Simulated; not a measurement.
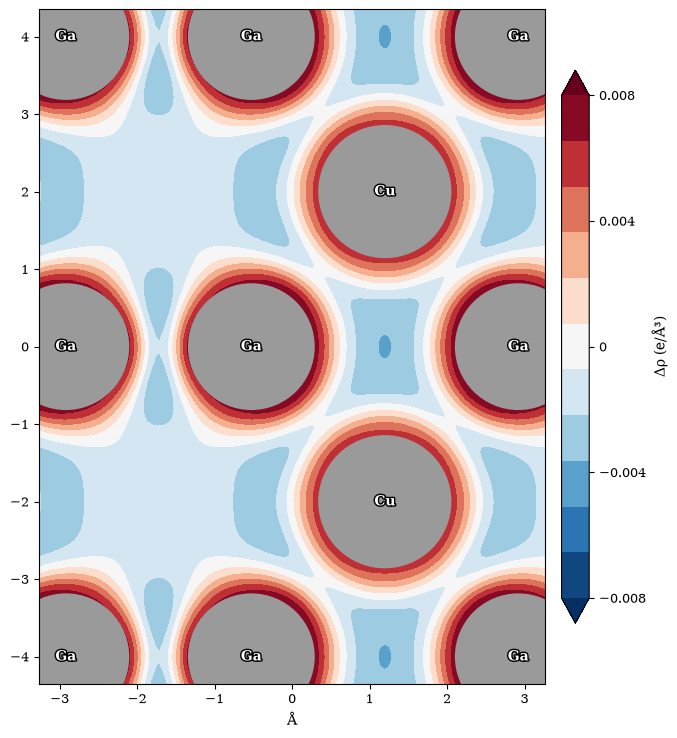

Ga₂Cu: difference of two self-consistent densities at the same geometry, ρ(LDA) − ρ(PBE), on the (110) plane of the conventional cell. Grey discs cover the cores, where the PAW densities can't be compared. Cores are masked to 0.8 Å (Ga) and 0.9 Å (Cu).

Space group P4/mmm; not relaxed (largest force 1.0 eV/Å).

Both runs: unnamed code, scalar-relativistic, plane waves and PAW, same cutoff, k-points and PAW files (made with PBE).

Q: How does the change of level move the electrons?

A: Against PBE, and outside the masked cores, the largest gain lies at the edge of the masked core of Ga, and the largest loss, 0.005 e/Å³, lies 1.6 Å from a gallium nucleus and 1.7 Å from a copper one.
- Bader charges are Ga +0.10 and Cu −0.19 e with PBE and Ga +0.10 and Cu −0.20 e with LDA. Among metals such charges hang on how the charge between the atoms is shared out.
- At this volume the pressure is 1 GPa with PBE and −7 GPa with LDA.

Run times: of two timed runs behind this (inputs of 3 atoms), the shorter needed 20 s of wall time and the longer 22 s, on one thread of Arm Neoverse V2. The hosts were shared, and the program was a development build.
